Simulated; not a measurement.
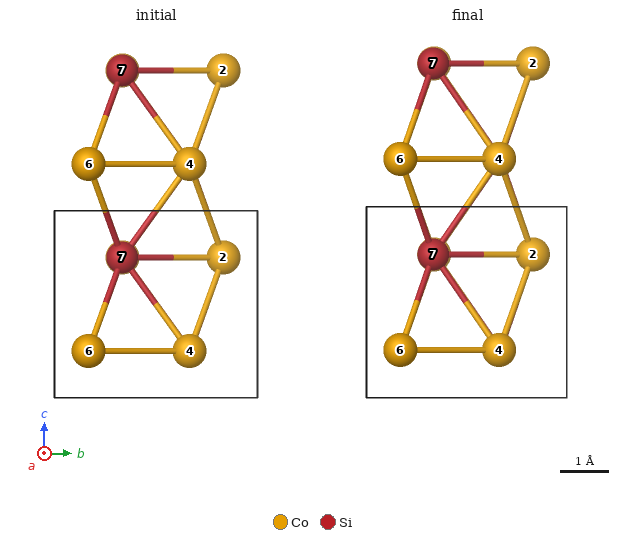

The structure of solid Co3Si (set up in P6_3/mmc) before (left) and after (right) a relaxation, at one scale.

The picture is a ball-and-stick view of the cell of the calculation, repeated 1 × 1 × 2 with one cell outlined, seen along the a axis.

Method: DFT r2SCAN, scalar-relativistic, plane waves, PAW. Set-up: plane-wave cutoff 500 eV; k-point mesh 12 × 12 × 10; occupations gaussian; smearing width 0.1 eV; collinear spin; cell and atoms relaxed; force threshold 0.005 eV/Å; at most 80 steps.

**Summarise the run.**

The largest moves relative to the cell, 0.012 Å, are those of Co atoms. Si stays in place. The drawn cell changes as follows: a = b 4.976 → 4.909 Å (−1.4 %), c 3.973 → 4.058 Å (+2.1 %); the volume changes by −0.6 %. Some distances before and after: Co–Co 2.476 → 2.422 Å, Co–Si 2.488 → 2.455 Å, Co–Co 2.456 → 2.486 Å, Co–Si 2.447 → 2.464 Å. The space group stays P6_3/mmc (No. 194). The energy falls by 70.7 meV per cell of the calculation in 4 accepted moves (7 points after the start). Largest force component: 0.29 eV/Å at the start, 0.0012 eV/Å at the end. Pressure: −1.54 GPa at the start and −0.01 GPa at the end. The line search rejected the trial step at point 5 of the run, counted from 0. At 2 points the geometry stayed and the basis and grid were re-selected for the new cell (energy shift of 0.1 meV per cell of the calculation at most each time). Cost: 19 min on 2 threads of Arm Neoverse V1, with other jobs on the host, peak memory 1.5 GiB.
